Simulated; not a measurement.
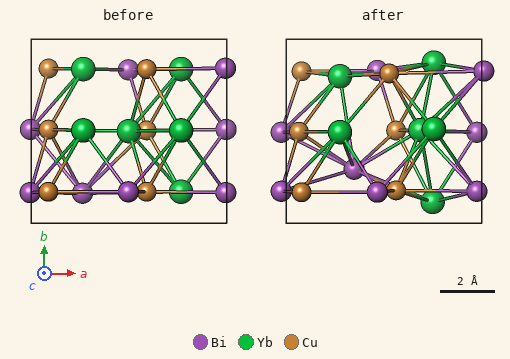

The structure of a defect cell of composition YbCuBi before (left) and after (right) a relaxation, at one scale.

The picture is a ball-and-stick view of the cell of the calculation (origin shifted), seen along the c axis.

Atoms near the defect were shaken at random by about 0.03 Å in each direction, so part of the fall in energy undoes that.

The calculation used DFT PBEsol, scalar-relativistic, plane waves, PAW.

Input
```yaml
crystal:
  lattice:
    - [0.0, 0.0, 7.3204270857]
    - [0.0, -7.9482420205, 0.0]
    - [6.8833795052, 3.9741210103, 0.0]
  atoms:
    - { symbol: Bi, position: [0.2166324009, 0.671384452, 0.6640306139] }
    - { symbol: Bi, position: [0.2183749515, -0.0048946608, 0.3264087813] }
    - { symbol: Bi, position: [0.2199576816, 0.338583907, 1.0076103935] }
    - { symbol: Yb, position: [0.7231896681, 0.3293595292, 0.331936776] }
    - { symbol: Bi, position: [0.7204545675, 0.6627571675, -0.0075380682] }
    - { symbol: Bi, position: [0.7206552825, -0.0003730586, 0.6629964626] }
    - { symbol: Cu, position: [0.3121181287, 0.3377044084, 0.3357878466] }
    - { symbol: Cu, position: [0.3122346037, 0.6697970826, 0.0013881278] }
    - { symbol: Cu, position: [0.3112333159, -0.0003805472, 0.6664581144] }
    - { symbol: Cu, position: [0.8136739577, 0.6666666667, 0.6666666667] }
    - { symbol: Cu, position: [0.8136739577, 0.0, 0.3333333333] }
    - { symbol: Cu, position: [0.8136739577, 0.3333333333, 1.0] }
    - { symbol: Bi, position: [0.4859578663, -0.0080921654, -0.0050717128] }
    - { symbol: Yb, position: [0.4899717132, 0.3333333333, 0.6666666667] }
    - { symbol: Yb, position: [0.4899717132, 0.6666666667, 0.3333333333] }
    - { symbol: Yb, position: [0.9899717132, 0.6666666667, 0.3333333333] }
    - { symbol: Yb, position: [0.9899717132, 0.0, 0.0] }
    - { symbol: Yb, position: [0.9899717132, 0.3333333333, 0.6666666667] }
basis:
  ecutwfc: 420
  xc_grid: 2
kpoints:
  mp_grid: { grid: [3, 3, 3], shift: [0.0, 0.0, 0.0] }
hamiltonian:
  xc: pbesol
scf:
  occupations: { method: gaussian, width: 0.05 }
output:
  forces: true
  stress: false
  eigenvalues: true
relax:
  adjacent_minimum: "off"
  f_tol: 0.03
  max_steps: 40
```

Command:
```bash
dft run input.yaml --threads 8 --pin off --max-ram 14336MiB --backend cpu --events-out ev --progress --plain --runs-dir out
```

**What changed between the two?**

The atom that moves furthest is Yb4 (1.37 Å along +a). By element the largest moves are Yb 1.37 Å, Bi 1.20 Å, Cu 0.50 Å. The cell stays as it was. Near-neighbour distances that change, for instance: Yb4–Cu7 3.010 → 4.548 Å, Yb4–Cu7 (another image) 4.312 → 2.774 Å, Bi1–Bi13 3.255 → 4.454 Å, Bi2–Yb4 4.481 → 3.349 Å. New bonds form, among them: Bi2–Yb4 (4.48 → 3.35 Å), Bi3–Yb4 (4.48 → 3.35 Å), Yb4–Cu7 (another periodic image) (4.31 → 2.77 Å). Bonds break, among them: Yb4–Cu7 (3.01 → 4.55 Å). Bond angles that change, for instance: Yb4–Cu10–Yb17 168.0° → 120.3°, Bi1–Cu7–Bi13 169.9° → 136.9°, Bi13–Cu7–Yb15 102.8° → 80.4°. The energy falls by 1.429 eV per cell of the calculation in 12 geometry steps. Largest force component: 0.82 eV/Å at the start, 0.0073 eV/Å at the end. Cost: 6.1 min on 8 threads of Arm Neoverse V2, on a shared host, peak memory 3.5 GiB.

Limits of the set-up: the periodic images lie only 7.3 Å apart, so the values are limited by the cell's size; 4f states are treated without a Hubbard U.
